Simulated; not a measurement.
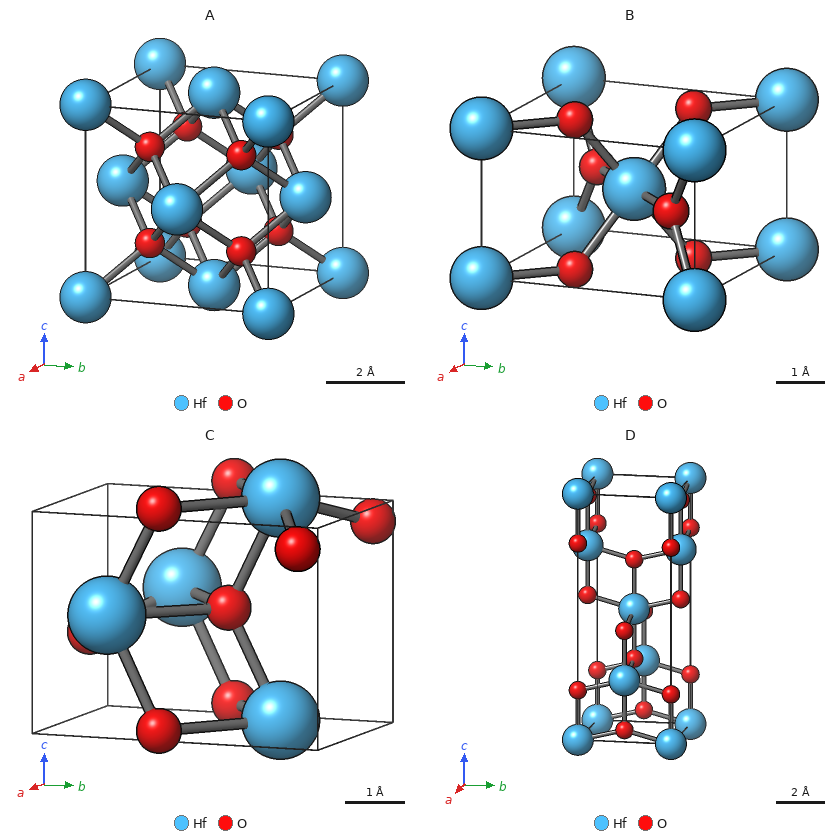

Four structures of HfO2, each relaxed to rest (conventional cells in solid outline, small ones repeated, each panel with its own scale). Method: DFT PBE, scalar-relativistic, plane waves, PAW, without spin polarisation.

Question: Give the type and space group of each panel.

Answer: A: fluorite (CaF₂ type), Fm-3m; B: rutile, P4_2/mnm; C: 6 atoms a cell on a primitive orthorhombic lattice, Pmn2_1; D: anatase, I4_1/amd.

Question: Which of these is lowest in energy, and how far above it do the others lie?

Answer: D, then B (+30 meV/atom), C (+50 meV/atom) and A (+94 meV/atom), energies at zero smearing.

Question: Collect the results in a table.

Answer:
| panel | structure | E − E(lowest) (meV/atom) | volume (Å³/atom) | gap (eV) |
| --- | --- | --- | --- | --- |
| D | I4_1/amd | 0 | 14.3 | 4.43 |
| B | P4_2/mnm | 30 | 12.9 | 3.90 |
| C | Pmn2_1 | 50 | 11.4 | 3.85 |
| A | Fm-3m | 94 | 11.0 | 3.75 |

Some of these may be structure types tried for this composition rather than known phases, and the most stable form need not be among them. Gaps are taken on the k-mesh, the band path or extra points of each run.

Timing: 4 timed runs behind this (inputs of 3 to 6 atoms) took 25 s to 3.9 min of wall time each, on one thread of various AMD EPYC and Arm Neoverse processors. Launch command: `dft run input.yaml --threads 1 --pin off --max-ram 2560MiB --backend cpu --events-out ev --progress --plain --runs-dir out`. The hosts were shared with other jobs. The program was a development build.
